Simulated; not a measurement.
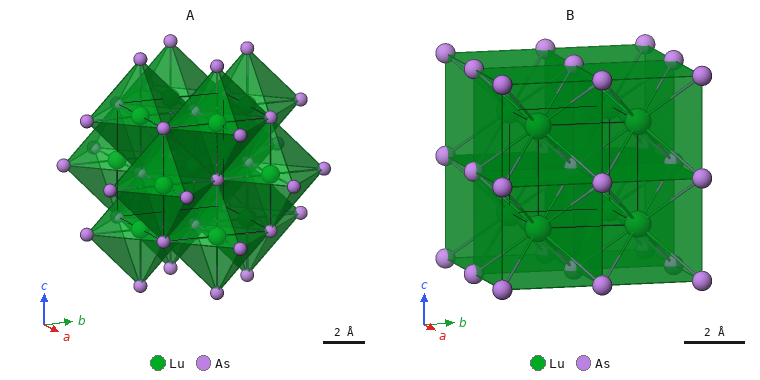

Two structures of LuAs, each relaxed to rest (conventional cells in solid outline, small ones repeated, not to one scale). Method: DFT PBE, scalar-relativistic, plane waves, PAW, without spin polarisation.

Question: Name structures A and B.

Answer: A: rock salt (NaCl type), Fm-3m. B: caesium chloride (CsCl, B2) type, Pm-3m.

Question: Which structure is more stable?

Answer: A is lower, by 513 meV/atom at this level of theory (energies at zero smearing). Volumes: A 23.1, B 21.7 Å³/atom.

One or both may be structure types tried for this composition rather than known phases.

Cost: of two timed runs behind this (PBE cell relaxation), the shorter needed 30 s of wall time and the longer 46 s, on one thread of AMD EPYC 9R14 (Zen 4) or Intel Xeon Platinum 8488C (Sapphire Rapids). Shared hosts; development build.
